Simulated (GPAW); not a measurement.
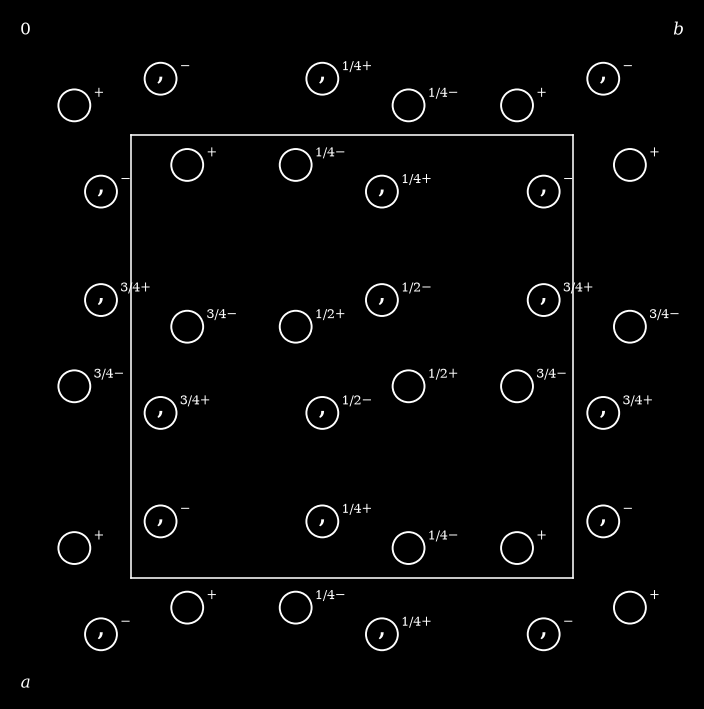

General positions of a space group, projected down c, computed from the operations of a computed or model structure of composition MgGeP2.

A circle is a general position, a comma marks the mirror image, + and − with a fraction give the height (along the projection axis: ½+ is ½ plus the coordinate, − is its negative), and a split circle stands for two positions above each other.

Q: Identify the space group.

A: I-42d (No. 122); body-centred tetragonal, point group -42m, 16 general positions a cell.

Q: Write the general positions (in any order).

A: For each centring vector (0, 0, 0), (1/2, 1/2, 1/2):
x, y, z; y, −x, −z; −x, −y, z; −y, x, −z; x, −y+1/2, −z+1/4; y, x+1/2, z+1/4; −x, y+1/2, −z+1/4; −y, −x+1/2, z+1/4

The PBE single point behind this (8 atoms in its input) took 18 min of wall time on one thread of AMD EPYC (Zen 3). The host was shared, so the time is rough.
